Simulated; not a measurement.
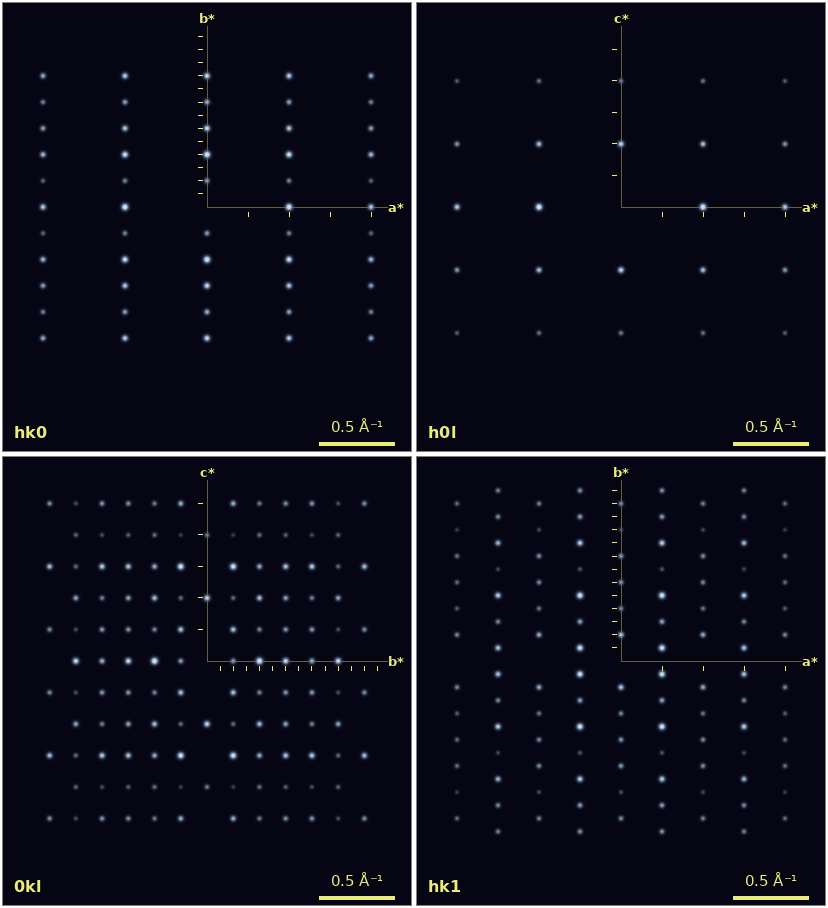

Four undistorted layers of reciprocal space, calculated for a single crystal (X-rays, kinematic |F|², B = 0.5 Å²). Tick marks count the reciprocal lattice steps of the conventional cell along each axis.

### Read the reciprocal cell and give the direct cell.

a* = 0.274, b* = 0.088, c* = 0.211 Å⁻¹; the cell is orthorhombic with a = 3.65 Å, b = 11.40 Å, c = 4.75 Å.

### List the systematic absences.

Reflections are present only under these conditions. hkl: h + k = 2n; hk0: h = 2n, k = 2n; h0l: h = 2n, l = 2n; 0kl: k = 2n; h00: h = 2n; 0k0: k = 2n; 00l: l = 2n. The lattice is C-centred (C). A few very weak reflections are below the display threshold.

### Which space groups fit?

The intensities have Laue symmetry mmm (the hk0 layer shows 2mm, hk1 shows 2mm). With these conditions the candidates are C2ce (No. 41), Cmce (No. 64) (symbols for these axes; some are non-standard settings). Diffraction geometry alone does not choose among them; the structure has Cmce. The compound is As. Structure: the end point of a relaxation with DFT r2SCAN, scalar-relativistic, plane waves, PAW.

Time and hardware: the r2SCAN cell relaxation behind this (4 atoms in its input) needed 2.1 min of wall time on one thread (processor not recorded). The program was a development build.
